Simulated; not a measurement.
**Geometry relaxation, with input and output: SnO**

The run: geometry relaxation of SnO (8 atoms in the cell). Method and program: DFT r2SCAN, scalar-relativistic, plane waves, PAW, no spin polarisation.

The structure derives from a Materials Project entry. Figures and captions count atoms from 1; the log counts them from 0 in places.

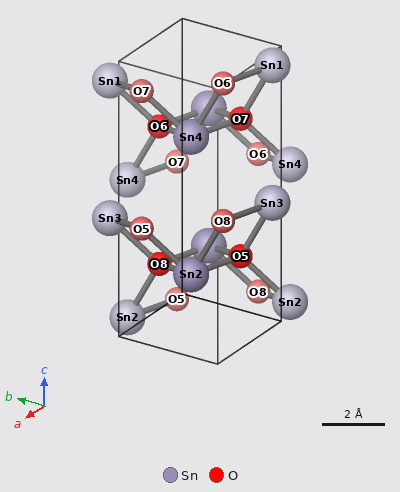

Fig. 1: The structure as given in the input (ball-and-stick view of the cell of the calculation, seen at an oblique angle; neighbours outside the cell are drawn fainter; atoms are numbered from 1 in the order of the input). An atom can appear more than once, as a periodic image. Near neighbours in the periodic cell (some may lie outside the picture): Sn has 4 O at 2.22 Å; O has 4 Sn at 2.22 Å.

**Summary**

| quantity | value |
| --- | --- |
| outcome | converged |
| space group (tolerance 0.01 Å) | P4/nmm (129) |
| electrons treated | 80 |
| free energy | −26429.3845 eV |
| Fermi energy | 9.827 eV |
| gap on the k-point mesh | 0.37 eV |
| pressure | 0.01 GPa |
| final volume | 143.26 Å³ |
| largest force (length of the vector) at the end | 0.003 eV/Å |
| final cell | a = 3.808 Å, b = 3.808 Å, c = 9.881 Å, α = 90.00°, β = 90.00°, γ = 90.00° |
| hardware | 2 threads of Oxide Virtual Turin-like (Zen 5), 32 GiB of memory available, shared host |
| wall time | 85 s (CPU time 2.7 min) |
| peak memory | 1.1 GiB |

**Input**
```yaml
crystal:
  lattice:
    - [2.6923937338, -2.6923902845, 0.0]
    - [2.6923937338, 2.6923902845, 0.0]
    - [0.0, 0.0, 9.8813501683]
  atoms:
    - { symbol: Sn, position: [0.7500922691, 0.2499077309, 0.8660960299] }
    - { symbol: Sn, position: [0.2499077309, 0.7500922691, 0.1339039701] }
    - { symbol: Sn, position: [0.7499077309, 0.2500922691, 0.3660960299] }
    - { symbol: Sn, position: [0.2500922691, 0.7499077309, 0.6339039701] }
    - { symbol: O, position: [0.249899182, 0.250100818, 0.25] }
    - { symbol: O, position: [0.750100818, 0.749899182, 0.75] }
    - { symbol: O, position: [0.250100818, 0.249899182, 0.75] }
    - { symbol: O, position: [0.749899182, 0.750100818, 0.25] }
basis:
  ecutwfc: 500
kpoints:
  mp_grid: { grid: [10, 10, 4] }
hamiltonian:
  xc: r2scan
scf:
  occupations: { method: gaussian, width: 0.02 }
output:
  forces: true
  stress: true
  eigenvalues: true
  write_density: true
  write_potential: true
  elf: true
  volumetric_format: npy
relax:
  adjacent_minimum: "off"
  f_tol: 0.005
  max_steps: 80
  cell: { stress_tol: 0.05 }
```

Command:
```bash
dft run input.yaml --threads 2 --pin off --max-ram 5120MiB --backend cpu --events-out ev --progress --plain --runs-dir out
```

**Output**
```
Engine: dft, x86_64-unknown-linux-gnu
Pseudopotentials: kind: paw
Pseudopotential: Sn, paw, valence charge 14, recommended cutoff 500 eV (meta_gga), Sn.paw
Pseudopotential: O, paw, valence charge 6, recommended cutoff 500 eV (meta_gga), O.paw
Functional definition: r2SCAN
  parameter k0 = 0.174
  parameter k1 = 0.065
  parameter a1 = 4.9479
  exchange = r2scan_x(k0 = k0, k1 = k1, a1 = a1)
  correlation = r2scan_c
Crystal: 8 atoms, lattice volume = 143.259 Å³
Basis set: ecut = 500 eV, 3621 PW (Γ), exchange–correlation on 120×120×300 points (64 copies of the dense FFT grid, shifted against one another)
Bands: 48, of which v1, the nominal top of the filled ones, is band 40 counted from 1 (39 counted from 0)
Symmetry: 8 space group operations
Space group: Cmce (ITA 64), of the structure as read, at distance tolerance 5.2e-5 Å
k-points: 93 of 400
Non-local potential: Sn, projectors of the file, l = 0: 2, l = 1: 2, l = 2: 2, l = 3: 2
Non-local potential: O, projectors of the file, l = 0: 2, l = 1: 2, l = 2: 1
PAW form: soft (Blöchl's): semilocal exchange-correlation on the pseudo side does not see the compensation charge
PAW frozen core: Sn, regenerated for the run's functional (the file was generated under x = pbe(κ = 0.804, μ = 0.2195149727645171), c = pbe(β = 0.06672455060314922))
PAW frozen core: O, regenerated for the run's functional (the file was generated under x = pbe(κ = 0.804, μ = 0.2195149727645171), c = pbe(β = 0.06672455060314922))
PAW one-centre angular grid: Sn, 590 points (default); XC on 249 of its mesh's 2787 points in the sphere
PAW one-centre angular grid: O, 302 points (default); XC on 160 Gauss nodes
Initial density: superposition of atomic densities (neutral atoms: chi_scale 0, normalization atom), corrected by the library's trained network
Initial wavefunctions: pseudopotential atomic-orbital guess
Functional: x = r2scan, c = r2scan; τ floored in thin density (d = 2e-4 eV/Å³)
SCF iter   1: F=—  HF=-26429.224997 eV  |F-HF|=—  |Δ(HF+E_count)|=         —  Δρ=8.09e-3  dr2=8.34e-2  dr2_τ=2.30e-1  ethr=1.77e-3  ⟨swp⟩=6.4  Hψ=17233  notcnv=0  defer=4
preconditioner: auto → Resta (q_TF=auto, 2.476 Å⁻¹)  ε∞=3.1  [insulator: Δε(μ)=0.355 eV  Ē_g=19.063 eV  σ=0.020 eV  W_gap=1.00  n_scr=38 (ndim 8)  ℏωp=27.7 eV  f_vac=0.024  D(μ)=0.00/eV (n_scr^D=0)  ε∞_Penn≈3.1]
SCF iter   2: F=—  HF=-26429.383357 eV  |F-HF|=—  |Δ(HF+E_count)|=   1.58e-1  Δρ=4.90e-3  dr2=2.02e-2  dr2_τ=1.62e-3  ethr=1.04e-4  ⟨swp⟩=3.0  Hψ=7901  notcnv=0  defer=290
SCF iter   3: F=—  HF=-26429.384267 eV  |F-HF|=—  |Δ(HF+E_count)|=   9.10e-4  Δρ=1.07e-3  dr2=1.34e-3  dr2_τ=1.83e-4  ethr=2.53e-5  ⟨swp⟩=3.0  Hψ=8202  notcnv=0  defer=290
SCF iter   4: F=—  HF=-26429.384520 eV  |F-HF|=—  |Δ(HF+E_count)|=   2.53e-4  Δρ=2.72e-4  dr2=1.01e-4  dr2_τ=7.83e-6  ethr=1.67e-6  ⟨swp⟩=2.0  Hψ=5957  notcnv=0  defer=290
SCF iter   5: F=—  HF=-26429.384544 eV  |F-HF|=—  |Δ(HF+E_count)|=   2.44e-5  Δρ=1.31e-4  dr2=2.57e-5  dr2_τ=1.63e-6  ethr=1.27e-7  ⟨swp⟩=2.0  Hψ=5930  notcnv=0  defer=290
SCF iter   6: F=—  HF=-26429.384541 eV  |F-HF|=—  |Δ(HF+E_count)|=   3.47e-6  Δρ=2.93e-5  dr2=1.28e-6  dr2_τ=4.11e-8  ethr=3.21e-8  ⟨swp⟩=2.0  Hψ=5742  notcnv=0  defer=290
SCF iter   7: F=-26429.384541 eV  HF=-26429.384541 eV  |F-HF|=4.49e-8  |Δ(HF+E_count)|=   2.64e-7  Δρ=6.90e-6  dr2=6.75e-8  dr2_τ=2.03e-9  ethr=1.25e-10  ⟨swp⟩=13.3  Hψ=34976  notcnv=0
SCF 1 converged in 7 iterations: F = -26429.384541 eV  dr2 = 6.75e-8
  greatest PAW one-centre occupation: 0.994 electrons in one spin orbital (limit 2), on the Sn atom at site 1 (counted from 0), in its partial waves of l = 2
relax step   1: F+E_penalty+E_count = -26429.38454116 eV  Δ(F+E_penalty+E_count) = +0.000e0 eV  max|allowed force component| = 2.590e-3 eV/Å  Δτ_max = 0.0000 Å  P = +0.006 GPa  Ω = 143.259 Å³  (7 SCF iters, dr2 threshold 1.00e-7 eV, accepted)
Initial density: handed on by an earlier stage of this run
Initial wavefunctions: pseudopotential atomic-orbital guess (no wavefunctions were taken with the density)
iter 1 solved again at ethr=1.36e-7 eV; its pass at ethr=3.10e-3 eV (dr2=1.09e-4 eV) is discarded
SCF iter   1: F=—  HF=-26429.384540 eV  |F-HF|=—  |Δ(HF+E_count)|=         —  Δρ=6.27e-6  dr2=5.69e-8  dr2_τ=1.46e-9  ethr=1.36e-7  ⟨swp⟩=3.2  Hψ=28676  notcnv=0
preconditioner: auto → Resta (q_TF=auto, 2.476 Å⁻¹)  ε∞=3.1  [insulator: Δε(μ)=0.369 eV  Ē_g=19.041 eV  σ=0.020 eV  W_gap=1.00  n_scr=38 (ndim 8)  ℏωp=27.7 eV  f_vac=0.022  D(μ)=0.00/eV (n_scr^D=0)  ε∞_Penn≈3.1]
SCF iter   2: F=—  HF=-26429.384541 eV  |F-HF|=—  |Δ(HF+E_count)|=   1.63e-6  Δρ=4.02e-6  dr2=2.64e-8  dr2_τ=4.52e-10  ethr=7.11e-11  ⟨swp⟩=3.0  Hψ=9396  notcnv=0
SCF iter   3: F=—  HF=-26429.384541 eV  |F-HF|=—  |Δ(HF+E_count)|=   3.23e-8  Δρ=1.71e-6  dr2=5.63e-9  dr2_τ=4.20e-10  ethr=3.29e-11  ⟨swp⟩=2.0  Hψ=5952  notcnv=0
SCF iter   4: F=—  HF=-26429.384541 eV  |F-HF|=—  |Δ(HF+E_count)|=  6.04e-10  Δρ=1.15e-6  dr2=1.14e-9  dr2_τ=2.38e-10  ethr=7.03e-12  ⟨swp⟩=2.0  Hψ=6299  notcnv=0
SCF iter   5: F=—  HF=-26429.384541 eV  |F-HF|=—  |Δ(HF+E_count)|=  7.28e-12  Δρ=2.65e-7  dr2=1.55e-10  dr2_τ=8.46e-12  ethr=1.43e-12  ⟨swp⟩=2.0  Hψ=6324  notcnv=0
SCF iter   6: F=-26429.384541 eV  HF=-26429.384541 eV  |F-HF|=2.18e-11  |Δ(HF+E_count)|=  1.46e-11  Δρ=6.03e-8  dr2=8.88e-12  dr2_τ=8.14e-14  ethr=1.00e-12  ⟨swp⟩=6.8  Hψ=19524  notcnv=0
SCF 2 converged in 6 iterations: F = -26429.384541 eV  dr2 = 8.88e-12
  greatest PAW one-centre occupation: 0.994 electrons in one spin orbital (limit 2), on the Sn atom at site 3 (counted from 0), in its partial waves of l = 2
relax step   2: F+E_penalty+E_count = -26429.38454118 eV  Δ(F+E_penalty+E_count) = -1.928e-8 eV  max|allowed force component| = 2.624e-3 eV/Å  Δτ_max = 0.0000 Å  P = +0.006 GPa  Ω = 143.259 Å³  stress off target by 8.46e-3 GPa  SCF on the basis re-selected at this cell (its energy is not comparable with the rows above)  (6 SCF iters)
```

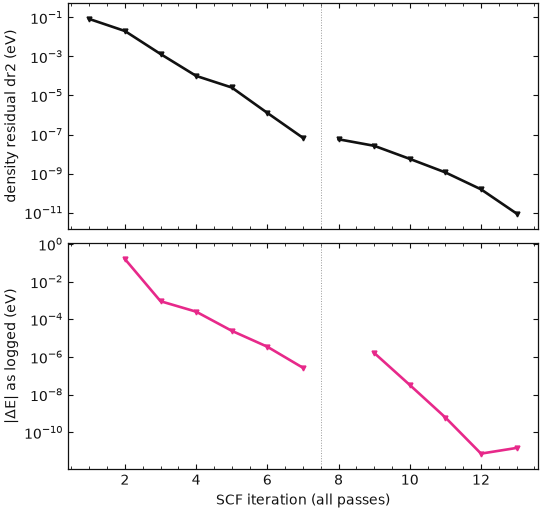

Fig. 2: Convergence of the self-consistent field: density residual dr2 and size of the energy change against the SCF iteration. The dotted lines part the SCF passes of the relaxation: geometry steps, rejected trials and re-solves on a re-selected basis. The passes take 7 and 6 iterations.

```
basis re-selected at this cell: Δ(F+E_penalty+E_count) = -1.928e-8 eV, ΔP = -0.000 GPa vs the last step (what re-selecting the basis moved, of the pressure what is left beyond the Pulay correction that the steps carried, after the strain that the cell walked since its last selection, with what the two solves' SCF thresholds leave and, on support functions, any second-order correction that the steps lacked; it is no measure of the basis error at this ecutwfc). This SCF's stress stands 8.46e-3 GPa from its target on what of the cell is left free (relax.cell.stress_tol is 5.00e-2 GPa) and its largest allowed force component is 2.62e-3 eV/Å (relax.f_tol is 5.00e-3 eV/Å): within both
SCF converged after 6 iterations
Free energy (F): -26429.384541 eV
Harris-Foulkes:  -26429.384541 eV  (|F-HF|=2.18e-11)
Internal energy: -26429.384541 eV  (E = F + TS)
E sigma→0 (E₀):  -26429.384541 eV
Fermi energy:    9.826639 eV
--- Per-component energies (eV) ---
  E_band       = -449.844185
  E_kinetic    = 1452.023955
  E_local      = -5541.410562  (includes V_loc(G=0)·N_el)
  E_nonlocal   = 59.960699
  E_hartree    = 2985.281434
  E_xc         = -1793.177715
  E_vxc        = -840.022864  (∫ρ·V_xc dr)
  E_paw        = -17277.897454  (= ΣΔE_a)
  E_vpaw       = -1603.727619  (= ΣTr[D̂ρ^β])
  E_aug_tail   = 0.003979  (compensation charges beyond the density's cutoff)
  E_vtau       = 52.765266  (kinetic-family band-sum trace: ∫τ·v_τ [+ j·A + Jᵃ·Aᵃ] dr)
  E_ewald      = -6316.982391
  E_core_change = 2.813516  (= ΣΔE_core)
  E_smearing   = -0.000000  (= −TS)
  E_closure    = -0.000000  (closes the sum)
  Σ components = -26429.384541   (vs F -26429.384541, Δ=0.00e0)
--- Forces (eV/Å), atoms counted from 1 ---
  atom   1  Sn     0.00000000     0.00010123     0.00262365
  atom   2  Sn     0.00000000    -0.00010123    -0.00262365
  atom   3  Sn     0.00000000    -0.00010123     0.00262365
  atom   4  Sn     0.00000000     0.00010123    -0.00262365
  atom   5  O      0.00000000    -0.00042998     0.00000000
  atom   6  O      0.00000000     0.00042998    -0.00000000
  atom   7  O      0.00000000     0.00042998     0.00000000
  atom   8  O      0.00000000    -0.00042998     0.00000000
  max |Σ_I F_I| component: 4.34e-19 eV/Å
--- Stress (GPa, compression-positive) ---
        0.008235       0.000000       0.000000
        0.000000       0.008463       0.000000
        0.000000       0.000000       0.000842
  P = ⅓ Tr σ = 0.0058 GPa (0.058 kbar)
--- Band table (eV; the first three rows and the last of 93) ---
  k-point 0: bands = ["-13.3284", "-13.3156", "-12.7952", "-12.7819", "-12.7655", "-12.7655", "-12.7365", "-12.7361", "-12.7361", "-12.7233", "-12.7072", "-12.7054", "-12.6981", "-12.6871", "-12.6856", "-12.6849", "-12.6738", "-12.6738", "-12.6419", "-12.6419", "-11.8769", "-11.8455", "-9.1901", "-9.1898", "0.2205", "1.6317", "2.8109", "2.9721", "2.9721", "3.0642", "3.0642", "5.7358", "5.7880", "6.0787", "6.0787", "6.0927", "6.0927", "6.3978", "7.1318", "9.6424", "11.6775", "12.0155", "12.9473", "12.9473", "13.5359", "14.0459", "14.6672", "14.6672"]
  k-point 1: bands = ["-13.3265", "-13.3175", "-12.7932", "-12.7838", "-12.7622", "-12.7622", "-12.7420", "-12.7420", "-12.7350", "-12.7259", "-12.7071", "-12.7058", "-12.6954", "-12.6868", "-12.6863", "-12.6857", "-12.6675", "-12.6675", "-12.6455", "-12.6455", "-11.8723", "-11.8501", "-9.1900", "-9.1899", "0.3431", "1.2313", "2.9852", "2.9852", "3.0504", "3.0504", "3.3748", "5.5188", "5.7434", "5.7802", "6.0810", "6.0810", "6.0909", "6.0909", "7.9588", "9.4670", "11.6337", "11.8331", "13.0942", "13.0942", "13.7169", "14.1517", "14.1528", "14.1528"]
  k-point 2: bands = ["-13.3221", "-13.3221", "-12.7884", "-12.7884", "-12.7532", "-12.7532", "-12.7532", "-12.7532", "-12.7310", "-12.7310", "-12.7065", "-12.7065", "-12.6904", "-12.6904", "-12.6862", "-12.6862", "-12.6553", "-12.6553", "-12.6553", "-12.6553", "-11.8612", "-11.8612", "-9.1899", "-9.1899", "0.6983", "0.6983", "3.0175", "3.0175", "3.0175", "3.0175", "4.3913", "4.3913", "5.7617", "5.7617", "6.0861", "6.0861", "6.0861", "6.0861", "8.8852", "8.8852", "11.6330", "11.6330", "13.5172", "13.5172", "13.5172", "13.5172", "14.0602", "14.0602"]
  k-point 92: bands = ["-13.2435", "-13.2435", "-13.2435", "-13.2435", "-12.7523", "-12.7523", "-12.7523", "-12.7523", "-12.7157", "-12.7157", "-12.7157", "-12.7157", "-12.6469", "-12.6469", "-12.6469", "-12.6469", "-12.6302", "-12.6302", "-12.6302", "-12.6302", "-10.0958", "-10.0958", "-10.0958", "-10.0958", "0.2713", "0.2713", "0.2713", "0.2713", "3.9135", "3.9135", "3.9135", "3.9135", "6.7665", "6.7665", "6.7665", "6.7665", "7.1864", "7.1864", "7.1864", "7.1864", "10.8253", "10.8253", "10.8254", "10.8254", "15.0554", "15.0554", "15.0554", "15.0554"]
--- Relaxed structure (1 steps of the walk, 1 accepted, 1 SCFs on fresh bases) ---
  F+E_penalty+E_count = -26429.38454118 eV   max|allowed force component| = 2.624e-3 eV/Å   (the final SCF, on the basis selected at the relaxed cell)
  cell:  # Å, volume = 143.2593 Å³
    - [2.6923937338, -2.6923902845, 0.0]
    - [2.6923937338, 2.6923902845, 0.0]
    - [0.0, 0.0, 9.8813501683]
  atoms:
    - { symbol: Sn, position: [0.7500922691, 0.2499077309, 0.8660960299] }
    - { symbol: Sn, position: [0.2499077309, 0.7500922691, 0.1339039701] }
    - { symbol: Sn, position: [0.7499077309, 0.25009226909999993, 0.3660960299] }
    - { symbol: Sn, position: [0.25009226909999993, 0.7499077309, 0.6339039701] }
    - { symbol: O, position: [0.249899182, 0.250100818, 0.25] }
    - { symbol: O, position: [0.7501008180000001, 0.7498991820000002, 0.75] }
    - { symbol: O, position: [0.250100818, 0.249899182, 0.75] }
    - { symbol: O, position: [0.7498991820000002, 0.7501008180000001, 0.25] }
```

**Trajectory as extended XYZ (Å, eV, eV/Å), 2 frames, from step=1 to step=2**
```
8
Lattice="2.6924 -2.6924 0.0000 2.6924 2.6924 0.0000 0.0000 0.0000 9.8813" Properties=species:S:1:pos:R:3:forces:R:3 step=1 energy=-26429.38454 pressure_GPa=0.01
Sn    2.6924   -1.3467    8.5582    0.0000   0.0001   0.0026
Sn    2.6924    1.3467    1.3232    0.0000  -0.0001  -0.0026
Sn    2.6924   -1.3457    3.6175    0.0000  -0.0001   0.0026
Sn    2.6924    1.3457    6.2638    0.0000   0.0001  -0.0026
O     1.3462    0.0005    2.4703    0.0000  -0.0004   0.0000
O     4.0386   -0.0005    7.4110    0.0000   0.0004   0.0000
O     1.3462   -0.0005    7.4110    0.0000   0.0004   0.0000
O     4.0386    0.0005    2.4703    0.0000  -0.0004   0.0000
8
Lattice="2.6924 -2.6924 0.0000 2.6924 2.6924 0.0000 0.0000 0.0000 9.8813" Properties=species:S:1:pos:R:3:forces:R:3 step=2 energy=-26429.38454 pressure_GPa=0.01
Sn    2.6924   -1.3467    8.5582    0.0000   0.0001   0.0026
Sn    2.6924    1.3467    1.3232    0.0000  -0.0001  -0.0026
Sn    2.6924   -1.3457    3.6175    0.0000  -0.0001   0.0026
Sn    2.6924    1.3457    6.2638    0.0000   0.0001  -0.0026
O     1.3462    0.0005    2.4703    0.0000  -0.0004   0.0000
O     4.0386   -0.0005    7.4110    0.0000   0.0004   0.0000
O     1.3462   -0.0005    7.4110    0.0000   0.0004   0.0000
O     4.0386    0.0005    2.4703    0.0000  -0.0004   0.0000
```

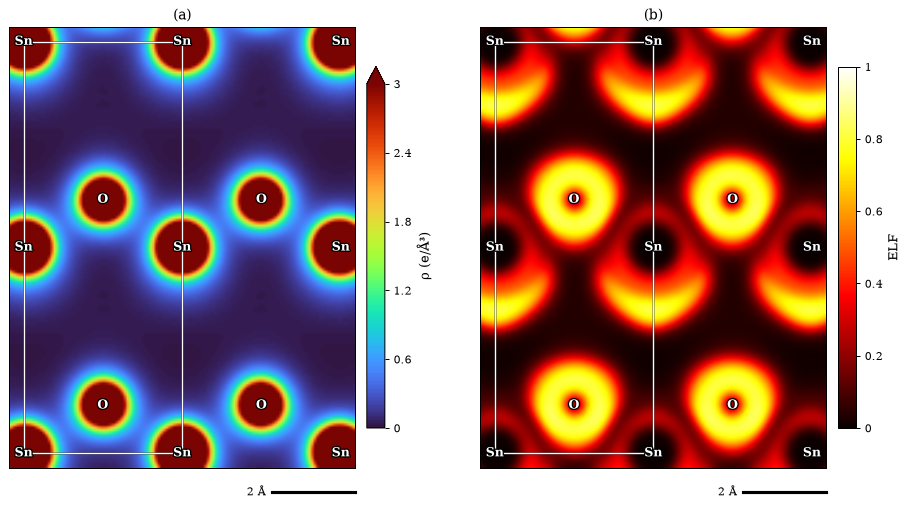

Fig. 3: (a) valence electron density; (b) electron localisation function on the (010) plane of the calculation cell. Sn–O (2.22 Å): ρ is about 0.47 e/Å³ halfway; the ELF is about 0.20 at the midpoint. Away from the nuclei the density in this plane falls to 0.02 e/Å³ at its lowest. In a PAW calculation such maps are meaningful between the atoms, not at the nuclei.

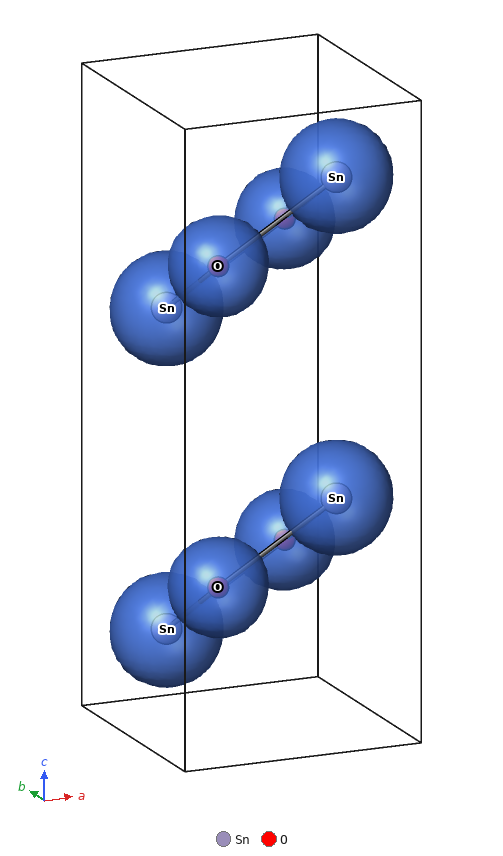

Fig. 4: Isosurface of the valence charge density (pseudo) at 1 e/Å³ (blue), seen at an oblique angle. Sticks mark near contacts. The outline is the calculation cell. At this value the density breaks into separate islands; it holds about 70 % of the electrons treated as valence (semicore included). It is pinched off along the Sn–O (2.22 Å) contacts. On the grid the lowest density along these lines, outside the cores, is 0.47 e/Å³ (Sn–O, 2.22 Å).
